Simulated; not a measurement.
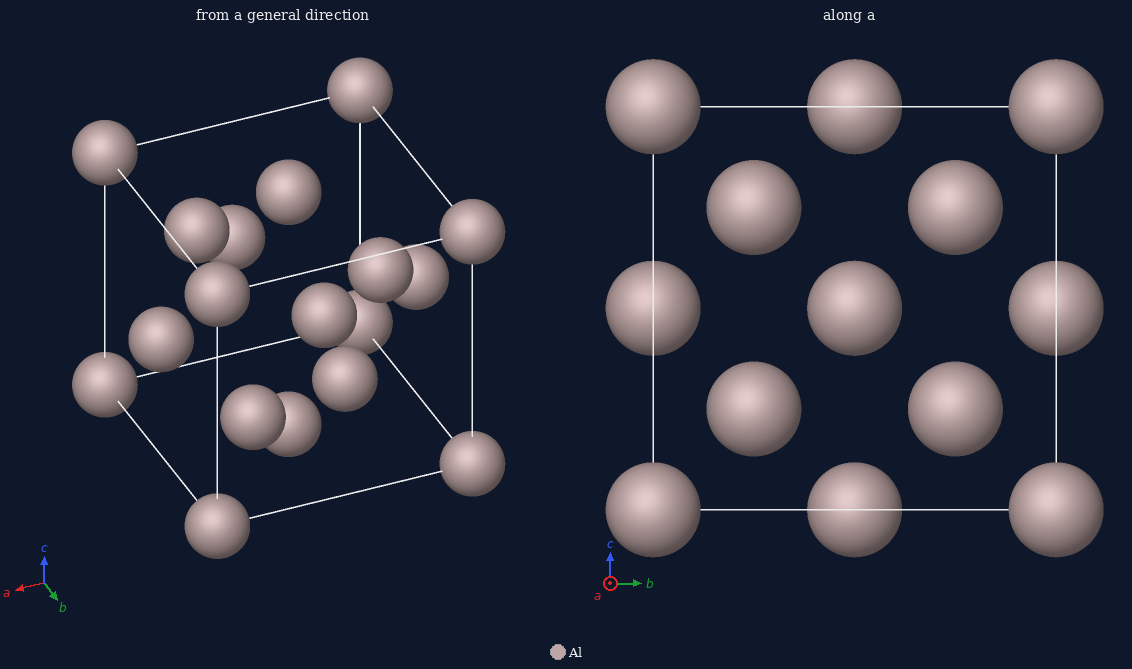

Spheres-only drawing of the structure, looking from a general direction and along the a axis. The edges of the conventional unit cell are marked.

What is the cell content?

8 (aluminium), counting shared atoms by their share.

Which Bravais lattice does it have?

Face-centred cubic.

What space-group symmetry does the structure have?

Fd-3m (No. 227), with Al on 8a.

Which known structure type is this?

Diamond.

It derives from a structure listed in the Materials Project, with elements exchanged, so it need not be a known form of the compound. A relaxation with DFT PBE, scalar-relativistic, plane waves, PAW gave the geometry drawn.

Timing: the PBE cell relaxation behind this took 8.4 s (wall time) on one thread of Intel Xeon Platinum 8259CL (Skylake/Cascade Lake). Shared host; development build.
